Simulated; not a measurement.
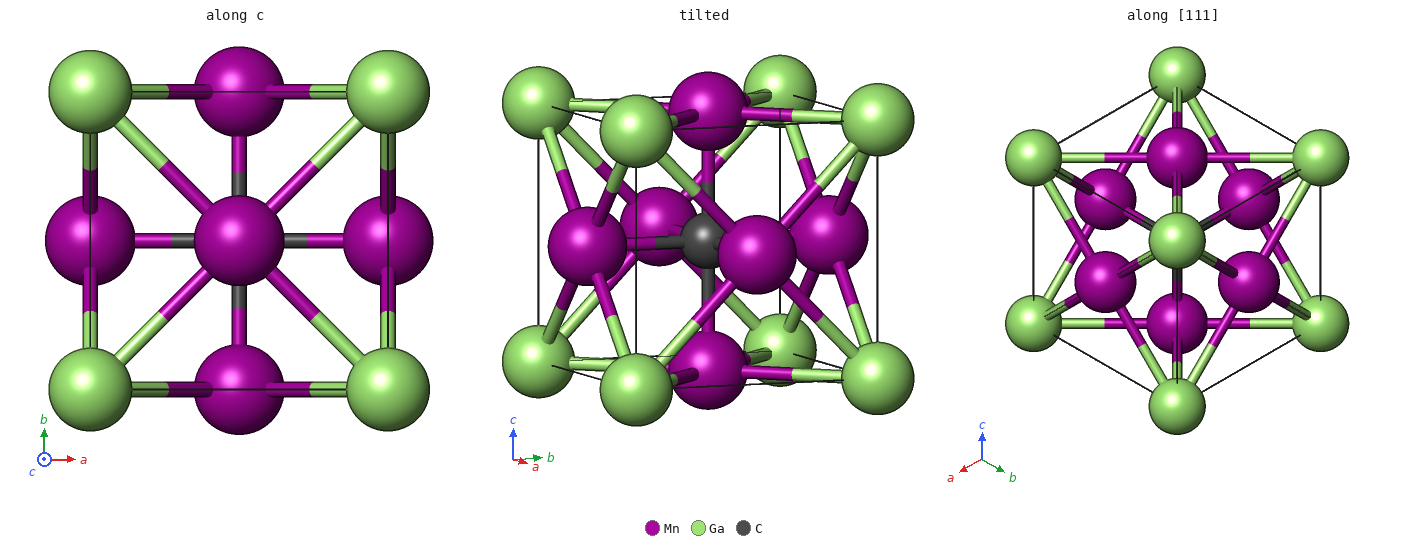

Crystal structure, ball-and-stick style, seen along the c axis, slightly off an axis and along [111]. The parallelepiped is the conventional unit cell.

Pairs joined by sticks: C–Mn up to 2.40 Å, Ga–Mn up to 3.09 Å (cut-off distances).

Q: What is the formula unit?

A: Mn$_{3}$GaC. The cell holds 3 Mn, 1 Ga, 1 C, counting shared atoms by their share.

Q: To which lattice type does it belong?

A: Primitive cubic.

Q: Describe the bonded network.

A: The bonds build a three-dimensional framework.

It goes back to a structure as deposited in the Crystallography Open Database. Earlier steps of the study may have refined or changed the cell and positions. It was set up as input for a calculation with the program.

Run time: the PBE single point behind this (5 atoms in its input) was stopped at its time limit after 29 s of wall time on one thread of Arm Neoverse V2, with a peak memory of 0.6 GiB. The host was shared with other jobs. The program was a development build.
